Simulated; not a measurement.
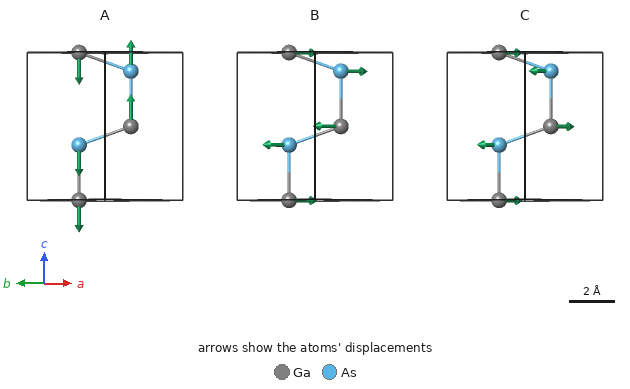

Three optical modes of a crystal of GaAs at the zone centre, in no order (one member of each degenerate set). The green arrows are the displacements of the atoms (eigenvector over the root of the mass), of arbitrary overall length and sign. The picture is a ball-and-stick view of the cell of the calculation, seen from a free direction.

Theory: DFT PBE, scalar-relativistic, plane waves, PAW. Set-up: plane-wave cutoff 420 eV; k-point mesh 12 × 12 × 6; occupations gaussian; smearing width 0.02 eV; no spin polarisation.

Frequencies are those without the non-analytic (LO–TO) term.

**Order them from the lowest to the highest frequency (imaginary ones first).**

B (56 cm⁻¹), A (198 cm⁻¹), C (253 cm⁻¹). B, E₂: All motion is along a; atoms of one kind move against one another, with no net shift of any sublattice; it mainly bends the As–Ga bonds; the kinetic energy is shared as Ga 51 %, As 49 %. A, B₁: All motion is along c; atoms of one kind move against one another, with no net shift of any sublattice; it mainly bends the As–Ga bonds; the kinetic energy is shared as As 50 %, Ga 50 %. C, E₁: The Ga sublattice moves against the As sublattice, along a; it stretches short As–Ga bonds (2.48 Å); the kinetic energy is shared as Ga 52 %, As 48 %.

Timing: the PBE phonon run behind this took 12 min (wall time) on one thread of Arm Neoverse V1, with a peak memory of 2.2 GiB. Command: `dft run input.yaml --threads 1 --pin off --max-ram 3072MiB --backend cpu --events-out ev --progress --plain --runs-dir out`. The host was shared, and the program was a development build.
